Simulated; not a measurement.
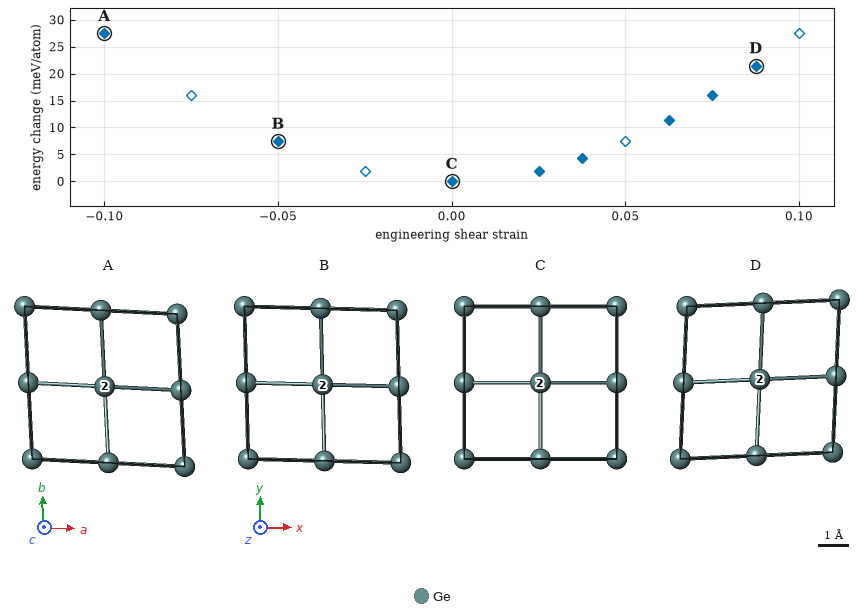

A crystal of Ge (I4_1/amd): the cell is strained in shear in the xy plane, with the atoms kept at their fractional coordinates. x, y and z are the Cartesian axes of the input. The lettered frames are marked on the plot. Hollow markers are points alike by symmetry, not computed again. The picture is a ball-and-stick view of the conventional cell (2 times the calculation's cell), seen along the c axis. Lengths and directions refer to the drawn axes.

All numbers below come from DFT PBEsol, scalar-relativistic, plane waves, PAW. Settings: plane-wave cutoff 420 eV; k-point mesh 20 × 20 × 20; occupations gaussian; smearing width 0.15 eV; no spin polarisation. Energies (free energies at the smearing named) are counted from the cell as listed in its source, which wasn't relaxed.

**Read off the main features of the energy profile.**

Of the computed points the lowest is at the strain 0.00, 0.0 meV/atom. At the ends of the scan the energy is 27.5 meV/atom (−0.10) and 27.5 meV/atom (0.10). The unrelaxed reference is under a pressure of −0.7 GPa. The distortion takes the space group from I4_1/amd to Fddd. At the strain −0.10 the cell of the drawing goes a 5.149 → 5.155 Å, b 5.149 → 5.155 Å, γ 90.0° → 95.7°.

Time and hardware: 8 of the runs behind this (PBEsol single point; inputs of 2 atoms) took 20 to 92 s of wall time each (median 76 s), on one thread of Arm Neoverse V1 or Intel Xeon at 2.5 GHz (Skylake/Cascade Lake). The hosts were shared, so the times are rough. The program was a development build.
